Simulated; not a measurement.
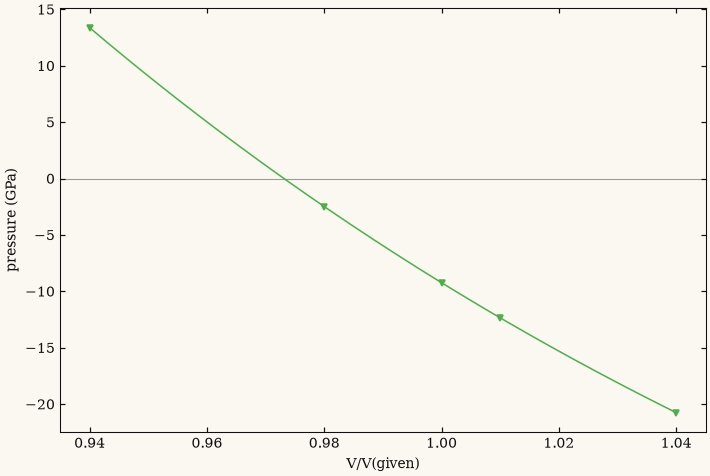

Plotted: pressure against V/V(given).

Computed with an electronic-structure code: periodic Kohn-Sham DFT of a crystal at fixed atoms, scaled to the stated factor times the given cell; pressure positive in compression, energy less spherical unpolarised free atoms. Level: LDA.

> For which of these solids was it computed?
A. LaMg, Pm-3m (No. 221), 31.2 Å³/atom
B. LiF, Fm-3m (No. 225), 8.2 Å³/atom
C. TaC, Fm-3m (No. 225), 11.0 Å³/atom

C, TaC: pressure from −20.8 GPa to 13.4 GPa. The others give: LaMg, pressure from −4.217 GPa to −0.688 GPa; LiF, pressure from −8.982 GPa to −3.104 GPa.

For LaMg, limits of the calculation: no spin-orbit coupling on heavy atoms; the volumes run don't bracket the minimum of the energy, so any equilibrium value is extrapolated.

For LiF, limits of the calculation: PAW files made with PBE; the volumes run don't bracket the minimum of the energy, so any equilibrium value is extrapolated.

For TaC, limits of the calculation: PAW files made with PBE; no spin-orbit coupling on heavy atoms.

Timing: 18 timed runs behind this (inputs of 2 atoms) took 1 to 18 s of wall time each (median 7.6 s), on one thread of Arm Neoverse V2 or Intel Xeon Platinum 8375C (Ice Lake). The hosts were shared with other jobs. The program was a development build.
